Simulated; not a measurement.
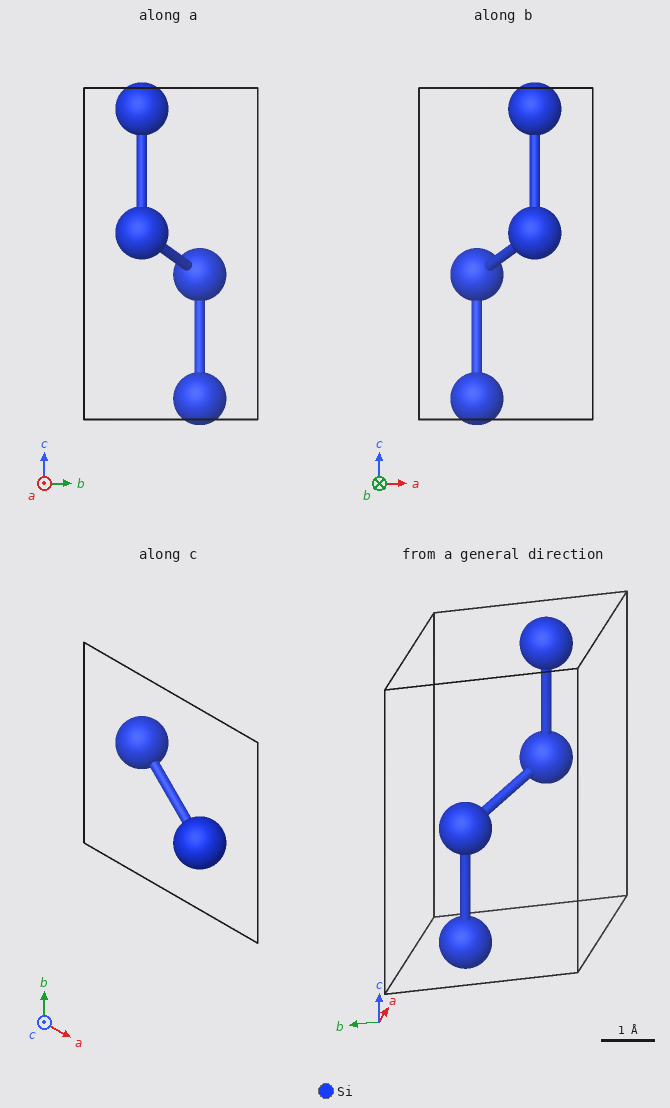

The figure gives a ball-and-stick picture of the atoms, viewed along the a axis, along the b axis, along the c axis and from a general direction. The parallelepiped is the conventional unit cell.

> How many atoms does the cell contain?

4 (silicon), counting shared atoms by their share.

> State the lattice type.

Primitive hexagonal.

> Identify the space group.

P6_3/mmc (No. 194), with Si on 4f.

Origin of the cell: a structure based on an entry of the Materials Project. Earlier steps of the study, as a rule a relaxation of our own, may have changed the cell and positions, so they can lie some per cent off the listed ones. It was the input of a calculation with the program.

A run of the PBEsol single point behind this (4 atoms in its input) took 0.84 s of wall time on one thread of Intel Xeon 6975P-C (Granite Rapids), with a peak memory of 0.37 GiB. The host was shared, and the program was a development build.
